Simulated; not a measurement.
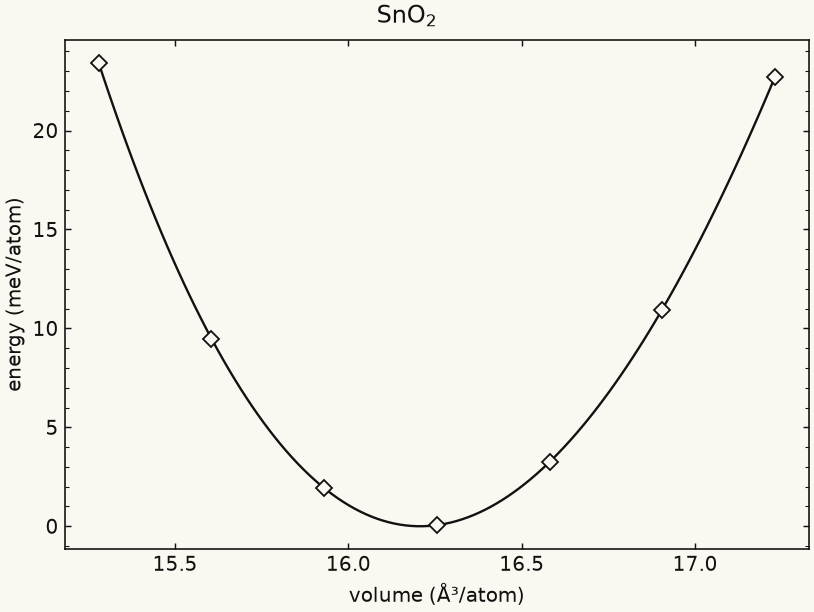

Method: plane-wave DFT, no spin polarisation; energies at scaled volumes of the given cell, shape and fractions fixed, counted from the fit's minimum, third-order Birch-Murnaghan fit. Level: PBE.

```
       setting        value
        k mesh        9×9×3
   occupations  Fermi–Dirac
smearing width      0.05 eV
    potentials   built-in PAW
   wave cutoff       420 eV
density cutoff      1680 eV
```

Cell as given: a = 3.231 Å, b = 3.231 Å, c = 10.791 Å, α = 90.00°, β = 90.00°, γ = 120.00°; 6 atoms.

Figure. Energy against volume for SnO₂, space group P6_3/mmc (No. 194).

A third-order Birch–Murnaghan fit gives V0 = 16.21 Å³/atom, B0 = 126 GPa and B′ = 4.7. The energy is 23.42 meV/atom at volume 15.28 Å³/atom and 22.72 meV/atom at 17.23 Å³/atom; the lowest computed point is at volume 16.25 Å³/atom (0.07 meV/atom), and no other minimum shows.

Note: the atomic fractions, and in a volume scan the shape, are frozen while scaling, which makes layered, chain and framework solids too stiff.

Time and hardware: the PBE equation of state behind this (6 atoms in its input) took 26 s (wall time) on 2 threads of Intel Xeon at 2.5 GHz (Skylake/Cascade Lake). The host was shared, so the time is rough. The program was a development build.
